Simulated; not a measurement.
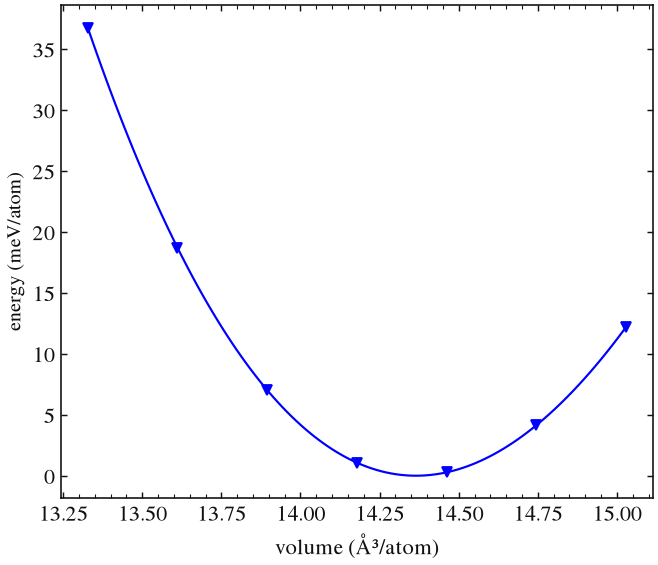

The plot gives the computed energy against volume for TiSi₂, space group Cmcm (No. 63).

Structure:
```yaml
crystal:
  lattice:
    - [1.76511, -6.75928, 0.00000]
    - [1.76511, 6.75928, 0.00000]
    - [0.00000, 0.00000, 3.56517]
  atoms:
    - { symbol: Ti, position: [0.10312, 0.89688, 0.25000] }
    - { symbol: Ti, position: [0.89688, 0.10312, 0.75000] }
    - { symbol: Si, position: [0.75031, 0.24969, 0.25000] }
    - { symbol: Si, position: [0.24969, 0.75031, 0.75000] }
    - { symbol: Si, position: [0.44175, 0.55825, 0.25000] }
    - { symbol: Si, position: [0.55825, 0.44175, 0.75000] }
```

Computed with an electronic-structure code: plane-wave DFT, no spin polarisation; energies at scaled volumes of the given cell, shape and fractions fixed, counted from the fit's minimum, third-order Birch-Murnaghan fit. Level: PBE.

- k mesh: 8×8×8
- occupations: Fermi–Dirac
- smearing width: 0.05 eV
- potentials: built-in PAW
- wave cutoff: 420 eV
- density cutoff: 1680 eV

From this curve and the settings, what does the calculation give for the pressure at the same points?

The pressure falls from 12.13 GPa at volume 13.33 Å³/atom to −5.66 GPa at 15.03 Å³/atom, and changes sign near 14.37 Å³/atom.

```csv
volume (Å³/atom),pressure (GPa)
13.33,12.13
13.61,8.34
13.89,4.93
14.18,1.85
14.46,-0.92
14.75,-3.41
15.03,-5.66
```

Caveats: the atomic fractions, and in a volume scan the shape, are frozen while scaling, which makes layered, chain and framework solids too stiff.

Timing: the PBE equation of state behind this (6 atoms in its input) took 42 s of wall time on 2 threads of Arm Neoverse V2. The host was shared with other jobs. The program was a development build.
